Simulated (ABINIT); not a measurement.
# Phonon calculation, with input and output: Hf (part 2 of 2)

Hf (P-1, 2 atoms in the cell); Kohn-Sham DFT of a periodic cell, LDA-Teter, PseudoDojo NC SR LDA v0.4.1 standard, no spin polarisation (ABINIT 10.8.3); cutoff 707.5 eV, 12×12×6 k-mesh, Gaussian smearing of 0.1 eV. The structure derives from an entry of the Crystallography Open Database.

Geometry of the input (Å; fractional positions):
```
3.1967  0.0000  0.0000
-1.5983  2.7684  0.0000
0.0000  0.0000  5.0578
Hf 0.6102  0.3170  0.7439
Hf 0.3293  0.6580  0.2672
```

## Log, continued
```
--- !EnergyTerms
iteration_state     : {dtset: 1, }
comment             : Components of total free energy in Hartree
kinetic             :  2.89426232204064E+01
hartree             :  1.43465158001971E+01
xc                  : -2.82425919051122E+01
Ewald energy        : -7.79391367982814E+01
psp_core            :  3.48620982262308E+00
local_psp           : -5.85608852582906E+01
non_local_psp       :  5.08083552755114E+00
internal            : -1.12886429590906E+02
'-kT*entropy'       : -3.35561193548050E-04
total_energy        : -1.12886765152100E+02
total_energy_eV     : -3.07180536861314E+03
band_energy         : -1.40966906177710E+01
...

 Cartesian components of stress tensor (hartree/bohr^3)
  sigma(1 1)=  2.94270956E-04  sigma(3 2)=  5.43470626E-07
  sigma(2 2)=  2.91857607E-04  sigma(3 1)= -1.73533316E-05
  sigma(3 3)=  2.61225918E-04  sigma(2 1)=  4.36996717E-05

-Cartesian components of stress tensor (GPa)         [Pressure= -8.3100E+00 GPa]
- sigma(1 1)=  8.65775042E+00  sigma(3 2)=  1.59894578E-02
- sigma(2 2)=  8.58674726E+00  sigma(3 1)= -5.10552643E-01
- sigma(3 3)=  7.68553186E+00  sigma(2 1)=  1.28568873E+00

================================================================================
== DATASET  2 ==================================================================

--- !DatasetInfo
iteration_state: {dtset: 2, }
dimensions: {natom: 2, nkpt: 436, mband: 20, nsppol: 1, nspinor: 1, nspden: 1, mpw: 1924, }
cutoff_energies: {ecut:  26.0, pawecutdg:  -1.0, }
electrons: {nelect:   2.40000000E+01, charge:   0.00000000E+00, occopt:   7.00000000E+00, tsmear:   3.67493000E-03, }
meta: {optdriver: 1, rfphon: 1, }
...

 mkfilename : getwfk/=0, take file _WFK from output of DATASET   1.

 Exchange-correlation functional for the present dataset will be:
  LDA: new Teter (4/93) with spin-polarized option - ixc=1
  S. Goedecker, M. Teter, J. Huetter, PRB 54, 1703 (1996)

 Real(R)+Recip(G) space primitive vectors, cartesian coordinates (Bohr,Bohr^-1):
 R(1)=  6.0408875  0.0000000  0.0000000  G(1)=  0.1655386  0.0955737  0.0000000
 R(2)= -3.0204438  5.2315620  0.0000000  G(2)=  0.0000000  0.1911475  0.0000000
 R(3)=  0.0000000  0.0000000  9.5578568  G(3)=  0.0000000  0.0000000  0.1046260
 Unit cell volume ucvol=  3.0205960E+02 bohr^3
 Angles (23,13,12)=  9.00000000E+01  9.00000000E+01  1.20000000E+02 degrees
 setup1 : take into account q-point for computing boxcut.

 getcut: wavevector=  0.0000  0.0000  0.0000  ngfft=  30  30  45
         ecut(hartree)=     26.000   => boxcut(ratio)=   2.00558
--------------------------------------------------------------------------------

 ==>  initialize data related to q vector <==

 The list of irreducible perturbations for this q vector is:
    1)    idir= 1    ipert=   1
    2)    idir= 2    ipert=   1
    3)    idir= 3    ipert=   1

================================================================================

 The perturbation idir=   1  ipert=   2 is
 symmetric of a previously calculated perturbation.
 So, its SCF calculation is not needed.

 The perturbation idir=   2  ipert=   2 is
 symmetric of a previously calculated perturbation.
 So, its SCF calculation is not needed.

 The perturbation idir=   3  ipert=   2 is
 symmetric of a previously calculated perturbation.
 So, its SCF calculation is not needed.

--------------------------------------------------------------------------------
 Perturbation wavevector (in red.coord.)   0.000000  0.000000  0.000000
 Perturbation : displacement of atom   1   along direction   1
 The set of symmetries contains only one element for this perturbation.
 symkpt : not enough symmetry to change the number of k points.

--------------------------------------------------------------------------------

--------------------------------------------------------------------------------

 dfpt_looppert : total number of electrons, from k and k+q
  fully or partially occupied states are    2.400000E+01 and    2.400000E+01.
 Initialisation of the first-order wave-functions :
  ireadwf=   0

--- !BeginCycle
iteration_state: {dtset: 2, }
solver: {iscf: 7, nstep: 80, nline: 4, wfoptalg: 0, }
tolerances: {tolvrs: 1.00E-07, }
...

     iter   2DEtotal(Ha)        deltaE(Ha) residm    vres2
-ETOT  1   1.0626340490243     -1.260E+03 2.018E+00 1.134E+02
 ETOT  2  0.58378656572029     -4.788E-01 1.883E-01 6.764E+01
 ETOT  3  0.56450945527661     -1.928E-02 4.029E-03 5.390E+01
 ETOT  4  0.55636979959479     -8.140E-03 6.636E-04 1.634E+01
 ETOT  5  0.55243350586318     -3.936E-03 5.494E-05 7.513E-01
 ETOT  6  0.55220751735544     -2.260E-04 1.108E-05 2.765E-03
 ETOT  7  0.55220620620469     -1.311E-06 1.802E-06 5.086E-04
 ETOT  8  0.55220591822547     -2.880E-07 3.444E-07 3.425E-06
 ETOT  9  0.55220591639329     -1.832E-09 4.810E-08 1.337E-07
 ETOT 10  0.55220591631348     -7.981E-11 1.170E-08 5.396E-09

 At SCF step   10       vres2   =  5.40E-09 < tolvrs=  1.00E-07 =>converged.
================================================================================

 ----iterations are completed or convergence reached----

 Mean square residual over all n,k,spin=   10.863E-12; max=  11.698E-09

 2DEtotal=    0.5522059163E+00 Ha. Also 2DEtotal=    0.150262884761E+02 eV
    (2DErelax=   -1.2600169560E+03 Ha. 2DEnonrelax=    1.2605691619E+03 Ha)
    (  non-var. 2DEtotal :    5.5222205017E-01 Ha)

--------------------------------------------------------------------------------
 Perturbation wavevector (in red.coord.)   0.000000  0.000000  0.000000
 Perturbation : displacement of atom   1   along direction   2
 The set of symmetries contains only one element for this perturbation.
 symkpt : not enough symmetry to change the number of k points.

--------------------------------------------------------------------------------

--------------------------------------------------------------------------------

 dfpt_looppert : total number of electrons, from k and k+q
  fully or partially occupied states are    2.400000E+01 and    2.400000E+01.
 Initialisation of the first-order wave-functions :
  ireadwf=   0

--- !BeginCycle
iteration_state: {dtset: 2, }
solver: {iscf: 7, nstep: 80, nline: 4, wfoptalg: 0, }
tolerances: {tolvrs: 1.00E-07, }
...

     iter   2DEtotal(Ha)        deltaE(Ha) residm    vres2
-ETOT  1   1.2037379972777     -1.258E+03 2.023E+00 1.266E+02
 ETOT  2  0.72182525375990     -4.819E-01 1.908E-01 5.731E+01
 ETOT  3  0.69670516003760     -2.512E-02 3.780E-03 2.963E+01
 ETOT  4  0.69177687869058     -4.928E-03 7.280E-04 8.835E+00
 ETOT  5  0.68973456669062     -2.042E-03 4.360E-05 9.274E-01
 ETOT  6  0.68949031575369     -2.443E-04 1.229E-05 2.660E-03
 ETOT  7  0.68948910939378     -1.206E-06 1.171E-06 4.777E-04
 ETOT  8  0.68948880101664     -3.084E-07 3.372E-07 1.699E-06
 ETOT  9  0.68948879993820     -1.078E-09 4.769E-08 7.550E-08

 At SCF step    9       vres2   =  7.55E-08 < tolvrs=  1.00E-07 =>converged.
================================================================================

 ----iterations are completed or convergence reached----

 Mean square residual over all n,k,spin=   60.427E-12; max=  47.688E-09

 2DEtotal=    0.6894887999E+00 Ha. Also 2DEtotal=    0.187619460474E+02 eV
    (2DErelax=   -1.2584263891E+03 Ha. 2DEnonrelax=    1.2591158779E+03 Ha)
    (  non-var. 2DEtotal :    6.8949210394E-01 Ha)

--------------------------------------------------------------------------------
 Perturbation wavevector (in red.coord.)   0.000000  0.000000  0.000000
 Perturbation : displacement of atom   1   along direction   3
 The set of symmetries contains only one element for this perturbation.
 symkpt : not enough symmetry to change the number of k points.

--------------------------------------------------------------------------------

--------------------------------------------------------------------------------

 dfpt_looppert : total number of electrons, from k and k+q
  fully or partially occupied states are    2.400000E+01 and    2.400000E+01.
 Initialisation of the first-order wave-functions :
  ireadwf=   0

--- !BeginCycle
iteration_state: {dtset: 2, }
solver: {iscf: 7, nstep: 80, nline: 4, wfoptalg: 0, }
tolerances: {tolvrs: 1.00E-07, }
...

     iter   2DEtotal(Ha)        deltaE(Ha) residm    vres2
-ETOT  1   16.128880194198     -3.571E+03 4.840E+00 5.093E+04
 ETOT  2   112.67822180898      9.655E+01 9.381E-01 4.881E+05
 ETOT  3   19.054815918556     -9.362E+01 4.061E-01 6.119E+04
 ETOT  4   3.8158713854962     -1.524E+01 1.915E-02 3.818E+01
 ETOT  5   3.7992967810858     -1.657E-02 2.626E-03 5.143E-01
 ETOT  6   3.7990806200430     -2.162E-04 1.031E-04 1.799E-02
 ETOT  7   3.7990732490168     -7.371E-06 3.521E-05 7.569E-04
 ETOT  8   3.7990729591127     -2.899E-07 1.706E-06 2.901E-05
 ETOT  9   3.7990729503715     -8.741E-09 8.187E-07 1.535E-06
 ETOT 10   3.7990729499213     -4.497E-10 4.049E-08 1.691E-08

 At SCF step   10       vres2   =  1.69E-08 < tolvrs=  1.00E-07 =>converged.
================================================================================

 ----iterations are completed or convergence reached----

 Mean square residual over all n,k,spin=   77.621E-12; max=  40.487E-09

 2DEtotal=    0.3799072950E+01 Ha. Also 2DEtotal=    0.103378041417E+03 eV
    (2DErelax=   -3.5835166591E+03 Ha. 2DEnonrelax=    3.5873157320E+03 Ha)
    (  non-var. 2DEtotal :    3.7991026590E+00 Ha)

================================================================================

 ---- first-order wavefunction calculations are completed ----

 ==> Compute Derivative Database <==

  Dynamical matrix, in cartesian coordinates,
   if specified in the inputs, asr has been imposed
     j1       j2             matrix element
  dir pert dir pert     real part    imaginary part

   1    1   1    1         0.0151314882        -0.0000000000
   1    1   2    1        -0.0018413585        -0.0000000000
   1    1   3    1        -0.0006918169        -0.0000000000
   1    1   1    2        -0.0151314882         0.0000000000
   1    1   2    2         0.0018413585         0.0000000000
   1    1   3    2         0.0006918169         0.0000000000

   2    1   1    1        -0.0018413585        -0.0000000000
   2    1   2    1         0.0180237726         0.0000000000
   2    1   3    1         0.0002504171        -0.0000000000
   2    1   1    2         0.0018413585         0.0000000000
   2    1   2    2        -0.0180237726        -0.0000000000
   2    1   3    2        -0.0002504171         0.0000000000

   3    1   1    1        -0.0006918169        -0.0000000000
   3    1   2    1         0.0002504171        -0.0000000000
   3    1   3    1         0.0415869345        -0.0000000000
   3    1   1    2         0.0006918169         0.0000000000
   3    1   2    2        -0.0002504171         0.0000000000
   3    1   3    2        -0.0415869345         0.0000000000

   1    2   1    1        -0.0151314882        -0.0000000000
   1    2   2    1         0.0018413585        -0.0000000000
   1    2   3    1         0.0006918169        -0.0000000000
   1    2   1    2         0.0151314882         0.0000000000
   1    2   2    2        -0.0018413585         0.0000000000
   1    2   3    2        -0.0006918169         0.0000000000

   2    2   1    1         0.0018413585        -0.0000000000
   2    2   2    1        -0.0180237726         0.0000000000
   2    2   3    1        -0.0002504171        -0.0000000000
   2    2   1    2        -0.0018413585         0.0000000000
   2    2   2    2         0.0180237726        -0.0000000000
   2    2   3    2         0.0002504171         0.0000000000

   3    2   1    1         0.0006918169        -0.0000000000
   3    2   2    1        -0.0002504171        -0.0000000000
   3    2   3    1        -0.0415869345        -0.0000000000
   3    2   1    2        -0.0006918169         0.0000000000
   3    2   2    2         0.0002504171         0.0000000000
   3    2   3    2         0.0415869345         0.0000000000

  Phonon wavevector (reduced coordinates) :  0.00000  0.00000  0.00000
 Phonon energies in Hartree :
   0.000000E+00  0.000000E+00  0.000000E+00  2.957191E-04  3.409073E-04
   5.057323E-04
 Phonon frequencies in cm-1    :
   0.000000E+00  0.000000E+00  0.000000E+00  6.490283E+01  7.482050E+01
   1.109954E+02

== END DATASET(S) ==============================================================
================================================================================

 -outvars: echo values of variables after computation  --------
            acell      6.0408875067E+00  6.0408875067E+00  9.5578567996E+00 Bohr
           etotal1    -1.1288676515E+02
           etotal2     3.7990729499E+00
            fcart1     5.0511390550E-03  4.5096061412E-04  6.5119929833E-03
                      -5.0511390550E-03 -4.5096061412E-04 -6.5119929833E-03
            fcart2     0.0000000000E+00  0.0000000000E+00  0.0000000000E+00
                       0.0000000000E+00  0.0000000000E+00  0.0000000000E+00
            rprim      1.0000000000E+00  0.0000000000E+00  0.0000000000E+00
                      -5.0000000000E-01  8.6602540380E-01  0.0000000000E+00
                       0.0000000000E+00  0.0000000000E+00  1.0000000000E+00
           strten1     2.9427095555E-04  2.9185760707E-04  2.6122591850E-04
                       5.4347062555E-07 -1.7353331632E-05  4.3699671681E-05
           strten2     0.0000000000E+00  0.0000000000E+00  0.0000000000E+00
                       0.0000000000E+00  0.0000000000E+00  0.0000000000E+00
           xangst      1.4438295137E+00  8.7765389418E-01  3.7627300788E+00
                       1.0836813000E-03  1.8215118657E+00  1.3512721948E+00
             xred      6.1017400000E-01  3.1702300000E-01  7.4394600000E-01
                       3.2931900000E-01  6.5796000000E-01  2.6716600000E-01
 Calculation completed.
```

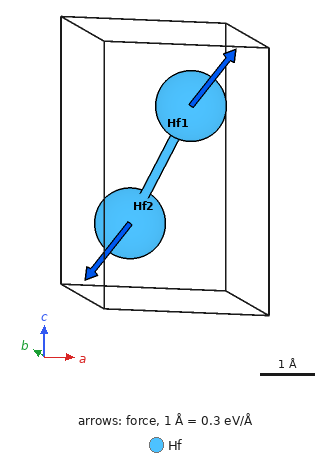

Figure 1. Forces on the atoms as blue arrows (ball-and-stick view of the cell of the calculation, seen slightly off an axis; atoms are numbered from 1 in the order of the input). The largest act on Hf1, Hf2 (0.42 eV/Å). The geometry is not a stationary point of this energy.

## Key numbers

- outcome: converged
- space group (tolerance 0.01 Å): P-1 (2)
- electrons treated: 24
- free energy: −3071.8054 eV
- Fermi energy: 10.318 eV
- gap on the k-point mesh: none (metallic)
- pressure: −8.31 GPa
- largest force (length of the vector): 0.424 eV/Å
- hardware: 4 threads of Intel Xeon @ 2.50GHz (Skylake/Cascade Lake), 189 GiB of memory available, shared host

## Remarks

Settings noted for this run: diemac set to 1.0. Points of doubt noted for this run: atoms not at rest. Spin–orbit coupling is left out, which matters for Hf. The cell is under a tension of 8.3 GPa at this level, so it is not at its volume of zero pressure.
